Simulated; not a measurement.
System: Sn, space group I4/mmm (No. 139).

Input of the run:
```
crystal:
  lattice:
    - [-1.744832593, 1.744832593, 2.3486407806]
    - [1.744832593, -1.744832593, 2.3486407806]
    - [1.744832593, 1.744832593, -2.3486407806]
  atoms:
    - { symbol: Sn, position: [0.0, 0.0, 0.0] }
basis:
  ecutwfc: 420
kpoints:
  mp_grid: { grid: [20, 20, 20] }
hamiltonian:
  xc: pbe
scf:
  occupations: { method: fermi_dirac, width: 0.15 }
output:
  eigenvalues: true
phonons:
  method: dfpt
  eigenvectors: true
  qmesh: [2, 2, 2]
  temperatures: { t_max: 1000, t_step: 100 }
  qpath:
    path:
      - [[0.0, 0.0, 0.0], [0.0, 0.0, 0.5], [0.25, 0.25, 0.25], [0.0, 0.5, 0.0], [0.0, 0.0, 0.0], [0.5, 0.5, -0.5], [0.38797943, 0.61202057, -0.38797943]]
      - [[-0.38797943, 0.38797943, 0.38797943], [0.0, 0.0, 0.0]]
      - [[0.0, 0.0, 0.5], [-0.27595886, 0.27595886, 0.5]]
      - [[0.5, 0.5, -0.27595886], [0.5, 0.5, -0.5]]
    npoints: 8
```

Launched with:
```bash
dft run input.yaml --threads 1 --pin off --max-ram 3072MiB --backend cpu --events-out ev --progress --plain --runs-dir out
```

Computed with an electronic-structure code: harmonic phonon frequencies at the irreducible points of a q mesh with atoms at rest in the given cell, q in fractions of the reciprocal cell vectors, no long-range term at q = 0, imaginary frequencies are negative, the first points where there are many; plane waves with PAW datasets. Level: PBE, no spin polarisation.

wave cutoff 420 eV; k mesh 20×20×20; occupations Fermi–Dirac; smearing width 0.15 eV; volume relative to the relaxed cell 1.02; phonon method linear response; q mesh 2×2×2.

Describe the result: the phonon frequencies at several wave vectors (in fractions of the reciprocal vectors of the given cell).

Imaginary modes appear at (0 0 −0.5), the softest at 15.0i cm⁻¹, so the structure is dynamically unstable. The highest mode among the wave vectors computed lies at 85.9 cm⁻¹, at (0 −0.5 0).

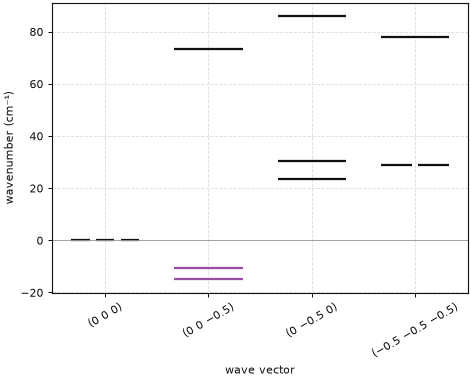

Imaginary frequencies are drawn as negative.

Limits of the calculation: levels loosely converged; metal sensitive to the k mesh; vibrations at or below zero.

Cost: the PBE phonon run behind this took 5.5 min of wall time on one thread of Arm Neoverse V2, with a peak memory of 1.8 GiB. The host was shared, and the program was a development build.
